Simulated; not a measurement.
Consider Mo.

Input file:

```
crystal:
  lattice:
    - [-1.6046509537, 1.6046509537, 1.6046509537]
    - [1.6046509537, -1.6046509537, 1.6046509537]
    - [1.6046509537, 1.6046509537, -1.6046509537]
  atoms:
    - { symbol: Mo, position: [0.0, 0.0, 0.0] }
hamiltonian:
  xc: r2scan
  pseudopotentials: { kind: paw }
kpoints:
  mp_grid: { grid: [12, 12, 12] }
scf:
  occupations: { method: fermi_dirac, width: 0.05 }
output:
  forces: true
  stress: true
  eigenvalues: true
  write_density: true
  write_potential: true
  elf: true
  volumetric_format: npy
```

Launched as:

```sh
dft run input.yaml --threads 2 --pin off --max-ram 5632MiB --backend cpu --events-out ev --progress --plain --runs-dir out
```

Below, planes, directions and counts refer to the conventional cell (a = 3.21 Å, b = 3.21 Å, c = 3.21 Å, α = 90.00°, β = 90.00°, γ = 90.00°).

Space group Im-3m; a cell that goes back to a database of computed crystals (as listed there, or changed since), not necessarily the ambient phase; computed pressure about −14 GPa in this cell.

Computed with Kohn-Sham DFT of a periodic cell, r2SCAN, built-in PAW.

Question: Predict the valence pseudo-density and electron localisation function between the atoms.

Answer: Mo–Mo (2.78 Å): ρ at the midpoint is about 0.35 e/Å³; the ELF is about 0.30 at the midpoint; no shared electron pair shows on this line.

Question: Does the calculation make it a metal, or give it a gap?

Answer: It is metallic or semimetallic at this level of theory: no gap opens.

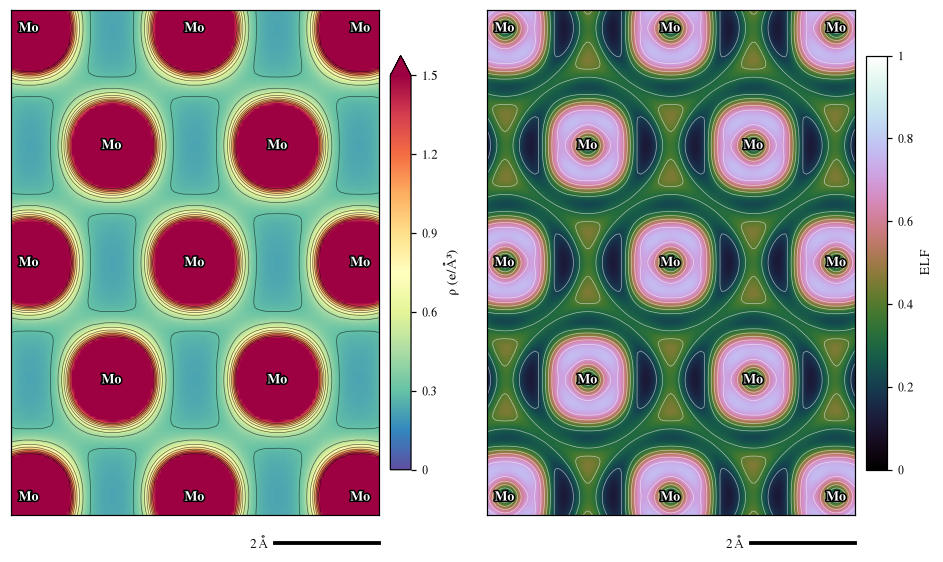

Computed valence pseudo-density and electron localisation function on the (011) plane of the conventional cell, in this order. 

In a PAW calculation such maps are meaningful between the atoms, not at the nuclei.
